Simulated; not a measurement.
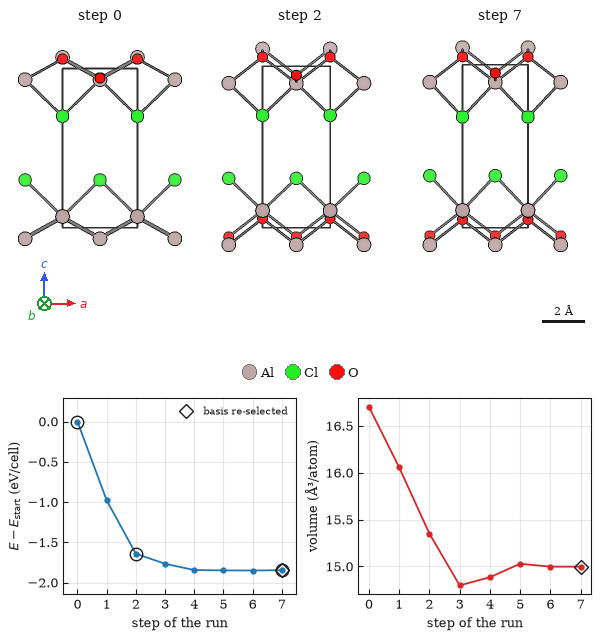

Frames of a relaxation of a crystal of AlClO (set up in Pmmn) (coarse preliminary run), marked on the history of the run. Style: ball-and-stick. Shown: the cell of the calculation, along the b axis.

Theory: DFT PBE+D3(BJ), scalar-relativistic, plane waves, PAW. Set-up: plane-wave cutoff 420 eV; k-point mesh 6 × 6 × 4; occupations gaussian; smearing width 0.1 eV; no spin polarisation; cell and atoms relaxed; force threshold 0.05 eV/Å; at most 80 steps.

Question: What happens along the run?

Answer: The largest moves relative to the cell, 0.28 Å, are those of Al atoms. By element the largest moves are Al 0.28 Å, Cl 0.15 Å, O 0.08 Å. The volume changes by −10.2 %, with a 3.610 → 3.156 Å (−12.6 %), b 3.620 → 3.636 Å (+0.4 %), c 7.670 → 7.843 Å (+2.3 %). Some distances before and after: Al–Cl 2.524 → 2.303 Å, Al–O 2.062 → 1.996 Å, Al–O 1.812 → 1.870 Å. Bond angles that change, for instance: O–Al–O 175.1° → 152.9°, Al–O–Al 175.1° → 152.9°, O–Al–O 122.2° → 104.5°. The space group stays Pmmn (No. 59). The energy falls by 1.845 eV per cell of the calculation in 6 accepted moves (7 points after the start). Largest force component: 2.8 eV/Å at the start, 0.0099 eV/Å at the end. Pressure: −4.13 GPa at the start and −0.10 GPa at the end. At 1 point the geometry stayed and the basis and grid were re-selected for the new cell (energy shift of 4.0 meV per cell of the calculation at most each time). Energy changes below include the shifts from bases selected anew. From step 0 to 2: Al atoms move most (0.28 Å), volume −8.1 %, energy −1.641 eV per cell of the calculation. From step 2 to 7: Cl atoms move most (0.12 Å), volume −2.3 %, energy −0.205 eV per cell of the calculation.

Timing: a run of the PBE+D3(BJ) cell relaxation behind this (6 atoms in its input) needed 27 s (wall time) on 2 threads of Intel Xeon Platinum 8488C (Sapphire Rapids), with a peak memory of 0.49 GiB. Launch command: `dft run input.yaml --threads 2 --pin off --max-ram 4096MiB --backend cpu --events-out ev --progress --plain --runs-dir out`. The host was shared with other jobs. The program was a development build.
